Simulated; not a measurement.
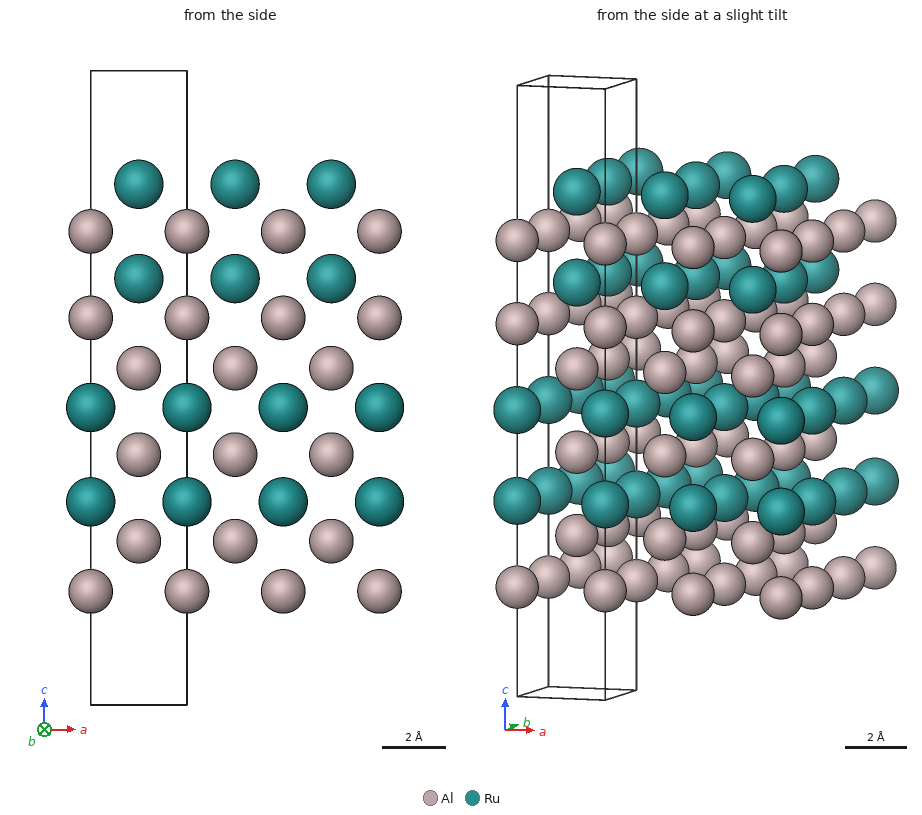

A spheres-only picture of a periodic slab, seen from the side and from the side at a slight tilt. The surface normal points up in side views; the box is the simulation cell. 3×3 cells are drawn in the plane, with atoms at the edges repeated.

The cell holds 6 Al, 4 Ru.

With which atoms do the two faces end?

The top face ends in Ru, the bottom face in Al. The faces differ, so the slab can carry a dipole.

Read the thickness off the scale bar.

About 13 Å from the lowest to the highest atom, with about 7 Å of vacuum to the next image.

Count the planes and say what each contains, starting at the top.

Ten planes: Ru / Al / Ru / Al / Al / Ru / Al / Ru / Al / Al.

The initial geometry was a structure listed in the Materials Project. The crystal was then opened or pressed together across a cut. A calculation with the program used it as input.

At this level of theory the run's own cell isn't at rest (forces up to 1.0 eV/Å), so its distances can differ from those at equilibrium, the more so the softer the solid.

Time and hardware: the PBEsol single point behind this (10 atoms in its input) took 41 s of wall time on 2 threads of Intel Xeon Platinum 8259CL (Skylake/Cascade Lake), with a peak memory of 0.98 GiB. The host was shared, and the program was a development build.
